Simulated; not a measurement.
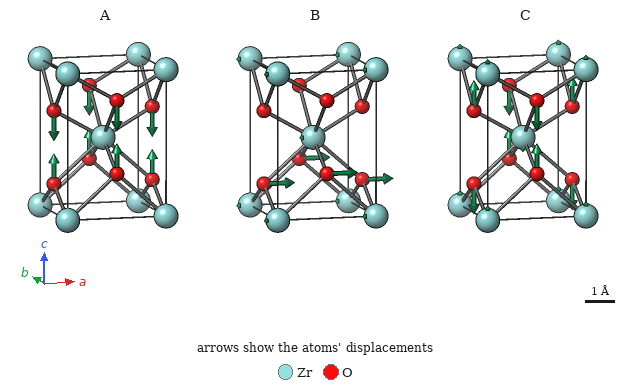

Modes of solid ZrO2, space group P4₂/nmc (No. 137), at the zone centre (one member of each degenerate set). The green arrows are the displacements of the atoms (eigenvector over the root of the mass), of arbitrary overall length and sign. Style: ball-and-stick. Shown: the cell of the calculation, slightly off an axis.

The calculation used DFT r2SCAN, scalar-relativistic, plane waves, PAW.

Frequencies are those without the non-analytic (LO–TO) term.

Question: Give the symmetry species and the selection rules of each.

Answer: A is B₂u, silent by symmetry (neither infrared- nor Raman-active) (647 cm⁻¹). B is E_u, infrared-active by symmetry (102 cm⁻¹). C is B₁g, Raman-active by symmetry (598 cm⁻¹). The crystal has a centre of inversion, so no mode is both.

Timing: a run of the r2SCAN phonon calculation behind this needed 75 s (wall time) on 2 threads of virtual AMD Turin (Zen 5), with a peak memory of 0.91 GiB. The host was shared with other jobs. The program was a development build.
